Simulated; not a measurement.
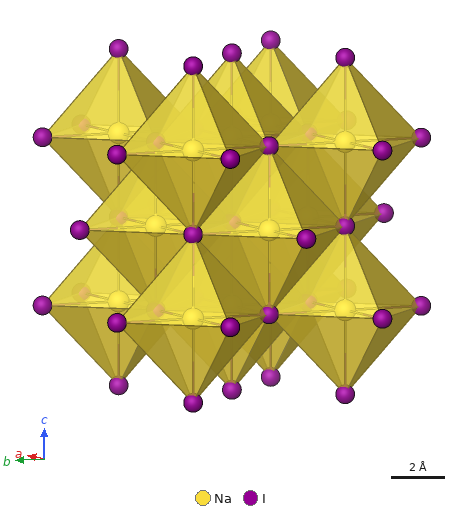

The starting point is crystalline NaI (built on the measured structure type) at its r2SCAN-relaxed geometry. Style: polyhedral. Shown: the conventional cell (4 times the calculation's cell), from a free direction. Lengths and directions refer to the drawn axes.

Theory: DFT, HSE06, plane waves, PAW. Set-up: plane-wave cutoff 420 eV; k-point mesh 6 × 6 × 6; occupations fixed; no spin polarisation.

Change: All lengths are scaled by +1.7 % (volume +5.2 %). The atoms were relaxed with r2SCAN under that strain, and this is a single point on that geometry.

Q: Predict the response.

A: Near-neighbour distances before and after: I–Na 3.230 → 3.284 Å. The space group stays Fm-3m (No. 225). It costs 1.9 meV per atom. Pressure: 0.2 GPa before, −0.5 GPa after. All forces vanish by symmetry.

The changed structure in the same view:

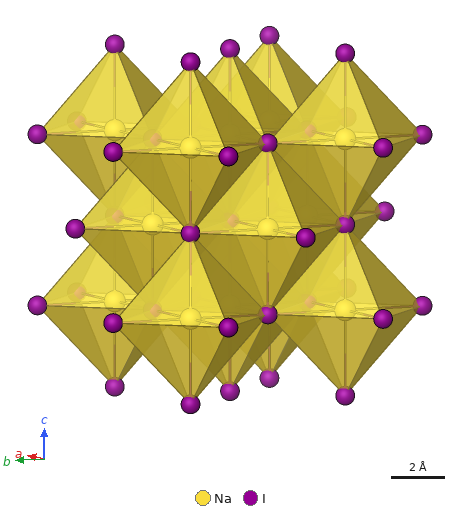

Of two timed runs behind this (HSE06 single point; inputs of 2 atoms), the shorter took 35 s of wall time and the longer 40 s, on 4 threads of Arm Neoverse V1. The hosts were shared, so the times are rough. The program was a development build.
